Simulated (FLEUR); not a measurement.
# Energy of ZrB2 along an even scaling of the cell

System: ZrB2 (P6/mmm, 3 atoms in the cell).
Method: Kohn-Sham DFT of a periodic cell, AM05, all-electron, no spin polarisation (FLEUR MaX-R8.1 (later development tree)).

The 5 runs differ only in the geometry, by an even scaling of the cell at fixed fractional positions. The structure derives from an entry of the Crystallography Open Database.

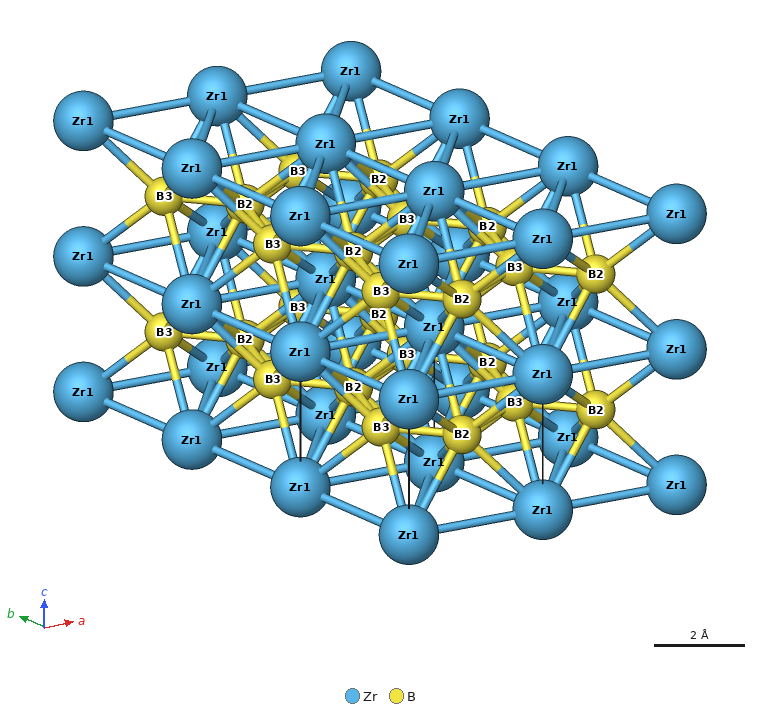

Figure 1. The structure of run 3 (ball-and-stick view of the cell of the calculation, repeated 2 × 3 × 2, seen at an oblique angle; atoms are numbered from 1 in the order of the input).

## Input of run 3
```
<?xml version="1.0" encoding="UTF-8" standalone="no"?>
<fleurInput fleurInputVersion="0.39">
   <comment>
      ZrB2                                                                                                
   </comment>
   <calculationSetup>
      <cutoffs Kmax="4.65" Gmax="14.4" GmaxXC="14.4" numbands="0"/>
      <scfLoop itmax="60" minDistance="0.00001" maxIterBroyd="15" imix="Anderson" alpha="0.05" precondParam="0.0" spinf="2.0" sdNocoIR="T"/>
      <coreElectrons ctail="T" frcor="F" kcrel="0" coretail_lmax="0"/>
      <xcFunctional name="LibXC" relativisticCorrections="F">
         <LibXCName exchange="gga_x_am05" correlation="gga_c_am05"/>
      </xcFunctional>
      <magnetism jspins="1"/>
      <soc l_soc="F" theta="0.0" phi="0.0" spav="F"/>
      <expertModes spex="0" secvar="F"/>
      <geometryOptimization l_f="F" forcealpha="1.0" forcemix="BFGS" epsdisp="0.00001" epsforce="0.00001"/>
      <ldaU l_linMix="F" mixParam="0.05" spinf="1.0"/>
   </calculationSetup>
   <cell>
      <bzIntegration valenceElectrons="18.0" mode="hist" fermiSmearingEnergy="0.00183747">
         <kPointListSelection listName="default-1"/>
         <!-- k-points included here -->
         <xi:include xmlns:xi="http://www.w3.org/2001/XInclude" href="kpts.xml"> </xi:include>
      </bzIntegration>
      <!-- symmetry operations included here -->
      <xi:include xmlns:xi="http://www.w3.org/2001/XInclude" href="sym.xml"> </xi:include>
      <bulkLattice scale="1.0000000000">
         <bravaisMatrix>
            <row-1>    5.9904318149819993     0.0000000000000000     0.0000000000000000</row-1>
            <row-2>   -2.9952159074909996     5.1878661314192263     0.0000000000000000</row-2>
            <row-3>    0.0000000000000000     0.0000000000000000     6.6764023982117990</row-3>
         </bravaisMatrix>
      </bulkLattice>
   </cell>
   <atomSpecies>
      <species name="Zirconium (Zr)" element="Zr" atomicNumber="40">
         <mtSphere radius="2.66" gridPoints="879" logIncrement="0.015"/>
         <atomicCutoffs lmax="11" lnonsphr="8"/>
         <electronConfig flipSpins="F">
            <coreConfig>(1s1/2) (2s1/2) (2p1/2) (2p3/2) (3s1/2) (3p1/2) (3p3/2) (3d3/2) (3d5/2)</coreConfig>
            <valenceConfig>(4s1/2) (4p1/2) (4p3/2) (5s1/2) (4d3/2) (4d5/2)</valenceConfig>
            <stateOccupation state="(4d3/2)" spinUp="0.400000" spinDown="0.400000"/>
            <stateOccupation state="(4d5/2)" spinUp="0.600000" spinDown="0.600000"/>
         </electronConfig>
         <energyParameters s="5" p="5" d="4" f="4"/>
         <lo type="SCLO" l="0" n="4" eDeriv="0"/>
         <lo type="SCLO" l="1" n="4" eDeriv="0"/>
         <lo type="SCLO" l="1" n="4" eDeriv="1"/>
         <lo type="SCLO" l="2" n="4" eDeriv="2"/>
         <lo type="SCLO" l="3" n="4" eDeriv="2"/>
      </species>
      <species name="Boron (B)" element="B" atomicNumber="5">
         <mtSphere radius="1.55" gridPoints="529" logIncrement="0.019"/>
         <atomicCutoffs lmax="8" lnonsphr="6"/>
         <electronConfig flipSpins="F">
            <coreConfig>(1s1/2)</coreConfig>
            <valenceConfig>(2s1/2) (2p1/2) (2p3/2)</valenceConfig>
            <stateOccupation state="(2p1/2)" spinUp="0.166667" spinDown="0.166667"/>
            <stateOccupation state="(2p3/2)" spinUp="0.333333" spinDown="0.333333"/>
         </electronConfig>
         <energyParameters s="2" p="2" d="3" f="4"/>
         <lo type="SCLO" l="0" n="2" eDeriv="2"/>
         <lo type="SCLO" l="1" n="2" eDeriv="2"/>
         <lo type="SCLO" l="2" n="3" eDeriv="2"/>
      </species>
   </atomSpecies>
   <atomGroups>
      <atomGroup species="Zirconium (Zr)">
         <relPos label="                   1">.0000000000 .0000000000 .0000000000</relPos>
         <force calculate="T" relaxXYZ="TTT"/>
      </atomGroup>
      <atomGroup species="Boron (B)">
         <relPos label="                   2">-1.000/3.000 1.000/3.000 1.000/2.000</relPos>
         <relPos label="                   3">1.000/3.000 -1.000/3.000 1.000/2.000</relPos>
         <force calculate="T" relaxXYZ="TTT"/>
      </atomGroup>
   </atomGroups>
   <output dos="F" band="F" slice="F">
      <checks vchk="F" cdinf="F"/>
      <bandDOS minEnergy="-.5*Htr" maxEnergy="0.5*Htr" sigma="0.015" storeEVData="T"/>
      <vacuumDOS vacdos="F" integ="F" star="F" nstars="0" locx1="0.0" locy1="0.0" locx2="0.0" locy2="0.0" nstm="0" tworkf="0.0"/>
      <unfoldingBand unfoldBand="F" supercellX="1" supercellY="1" supercellZ="1"/>
      <plotting iplot="0" polar="F">
         <plot TwoD="T" vec1="  1.0  0.0  0.0" vec2="  0.0  1.0  0.0" vec3="  0.0  0.0  1.0" zero="  0.0  0.0  0.0" file="plot"/>
      </plotting>
      <chargeDensitySlicing numkpt="0" minEigenval="0.0" maxEigenval="0.0" nnne="0" pallst="F"/>
      <specialOutput eonly="F"/>
      <moessbauerParams electricFieldGradient="T" isomerShift="T" coreHyperfine="T" valenceHyperfine="T"/>
      <magneticCircularDichroism mcd="F" energyLo="-10.0" energyUp="0.0"/>
   </output>
  <!-- We include the file relax.xml here to enable relaxations (see documentation) -->
  <xi:include xmlns:xi="http://www.w3.org/2001/XInclude" href="relax.xml"> <xi:fallback/> </xi:include>
</fleurInput>
```

Command:
```bash
inpgen -f crystal.txt -profile fastHighL; fleur_MPI
```

Run 2 has the same physical settings and fractional positions; its lattice vectors (Å) are:
```
   3.127157    0.000000    0.000000
  -1.563578    2.708197    0.000000
   0.000000    0.000000    3.485251
```

## Results, with one run withheld

| run | volume per atom (Å³) | free energy per atom, from the lowest run given (meV) |
| --- | --- | --- |
| 1 | 9.634 | 10.91 |
| 2 | 9.839 | ? |
| 3 | 10.249 | 0.00 |
| 4 | 10.659 | 23.65 |
| 5 | 10.864 | 43.03 |

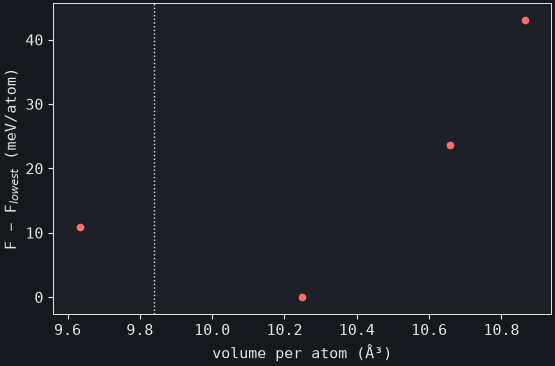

Figure 2. Free energy per atom of the runs given; the dotted line marks run 2.

What should run 2 give?

A quadratic polynomial in V^(−2/3) (the Birch–Murnaghan form), fitted to the 4 runs given, misses them by under 0.01 meV per atom. With x = V^(−2/3) − 0.21078 Å⁻², it reads F = 3.0871 − 3110.3 x + 3.8528e+05 x² (meV per atom). At run 2 it gives 0.21 meV per atom, and the run itself gives 0.23. The fit has its minimum at 10.044 Å³ per atom, where V d²F/dV² gives 252 GPa. Cell shape and fractional positions are held, so this is the stiffness under even scaling; the relaxed bulk modulus wasn't computed.

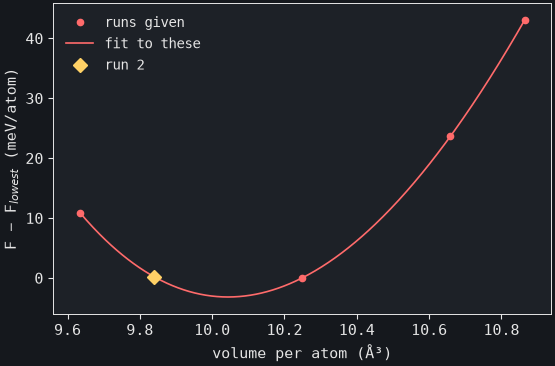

Figure 3. The fit and the withheld run.

## End of the output (run 2)
```
[...]

 Iteration:     7   Distance:       0.12457459 me/bohr^3
Nuclear radius smaller than smallest radial mesh point for atom type 2 -- skipping its core isomer shift
Nuclear radius smaller than smallest radial mesh point for atom type 2 -- skipping its isomer shift

 Iteration:     8   Distance:       0.01672563 me/bohr^3
Nuclear radius smaller than smallest radial mesh point for atom type 2 -- skipping its core isomer shift
Nuclear radius smaller than smallest radial mesh point for atom type 2 -- skipping its isomer shift

 Iteration:     9   Distance:       0.01605166 me/bohr^3
Nuclear radius smaller than smallest radial mesh point for atom type 2 -- skipping its core isomer shift
Nuclear radius smaller than smallest radial mesh point for atom type 2 -- skipping its isomer shift

 Iteration:    10   Distance:       0.00181980 me/bohr^3
Nuclear radius smaller than smallest radial mesh point for atom type 2 -- skipping its core isomer shift
Nuclear radius smaller than smallest radial mesh point for atom type 2 -- skipping its isomer shift

 Iteration:    11   Distance:       0.00034474 me/bohr^3
Nuclear radius smaller than smallest radial mesh point for atom type 2 -- skipping its core isomer shift
Nuclear radius smaller than smallest radial mesh point for atom type 2 -- skipping its isomer shift

 Iteration:    12   Distance:       0.00033049 me/bohr^3
Nuclear radius smaller than smallest radial mesh point for atom type 2 -- skipping its core isomer shift
Nuclear radius smaller than smallest radial mesh point for atom type 2 -- skipping its isomer shift

 Iteration:    13   Distance:       0.00002007 me/bohr^3
Nuclear radius smaller than smallest radial mesh point for atom type 2 -- skipping its core isomer shift
Nuclear radius smaller than smallest radial mesh point for atom type 2 -- skipping its isomer shift

 Iteration:    14   Distance:       0.00000621 me/bohr^3

 ********************************************************************
 Run finished successfully
 Stop message:
   all done
 ********************************************************************
```

Timing: 5 timed runs behind this (AM05 equation of state; inputs of 3 atoms) needed 46 to 57 s of wall time each (median 49 s), on one thread of Arm Neoverse V1. The hosts were shared, so the times are rough.
